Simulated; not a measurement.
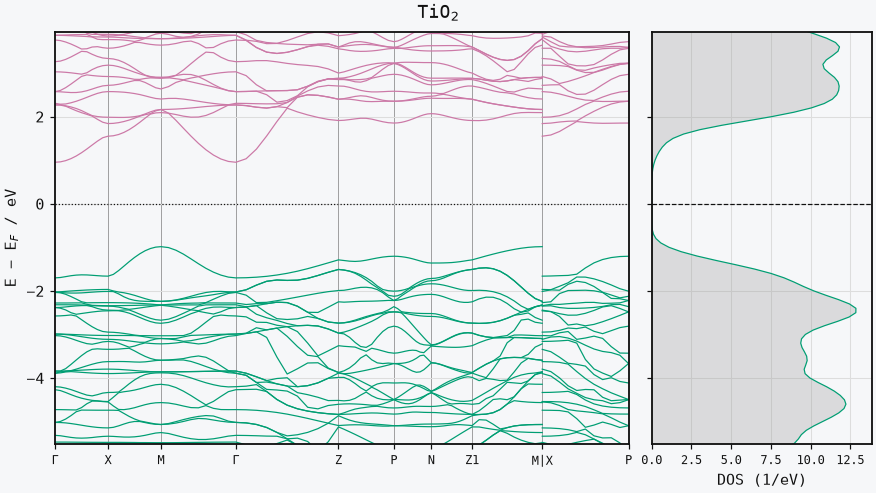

Band structure and density of states. Energies are counted from the Fermi level. The DOS curve is built from the levels of the k mesh with Gaussians 0.55 eV wide, which also blur the band edges; ripples of that width can come from the mesh.

What lattice type does the k path imply?

A body-centred tetragonal lattice: the path Γ–X–M–Γ–Z–P–N–Z1–M|X–P runs through the special points of its Brillouin zone.

System: TiO₂, space group I4/m, 12 atoms in the primitive cell.

```xyz
12
Lattice="-4.3508 4.3508 1.8876 4.3508 -4.3508 1.8876 4.3508 4.3508 -1.8876" Properties=species:S:1:pos:R:3 pbc="T T T"
Ti    4.3259   -1.8075    1.8876
Ti    2.5433    0.0248    0.0000
Ti    1.8075    4.3259    1.8876
Ti    0.0248    6.1582    0.0000
O     3.0387   -0.0099    1.8876
O     1.3888    1.4067    0.0000
O     4.3409    1.3121    0.0000
O     7.2948    1.3888    0.0000
O    -2.9441    2.9620    1.8876
O     0.0099    3.0387    1.8876
O     2.9620    2.9441    1.8876
O     1.3121    4.3606    0.0000
```

PBEsol, Ti d U = 3 eV, built-in PAW, no spin polarisation, no spin-orbit coupling, 8×8×8 k mesh, 420 eV cutoff.

Read off the fundamental gap and say whether it is direct.

The bands leave a gap. The gap along this path is 1.94 eV and indirect, from the valence-band top at M to the conduction-band bottom at Γ; the smallest direct gap is 2.65 eV, at Γ.

What are the direct gaps at Z, Z1 and M?

The direct gaps are 3.20 eV at Z, 3.20 eV at Z1 and 3.08 eV at M.

How much do the top valence band and the lowest conduction band disperse along the path?

The top valence band spans 0.7 eV and the lowest conduction band 1.2 eV.

How many bands meet at the valence-band top?

The top valence level at M is a single band, not degenerate (spin aside).

The PAW data sets were made with another functional. The usual form of TiO2 is rutile or anatase. In reduced coordinates of the cell that was run, X is (0, 0, 0.5), M is (−0.5, 0.5, 0.5), Z is (0.297, 0.297, −0.297), P is (0.25, 0.25, 0.25), N is (0, 0.5, 0) and Z1 is (−0.297, 0.703, 0.297).

Cost: the PBEsol+U band structure behind this (12 atoms in its input) took 33 s (wall time) on 4 threads of Arm Neoverse V2, with a peak memory of 1.4 GiB. Command: `dft run input.yaml --threads 4 --pin off --max-ram 11264MiB --backend cpu --events-out ev --progress --plain --runs-dir out`. The host was shared with other jobs. The program was a development build.
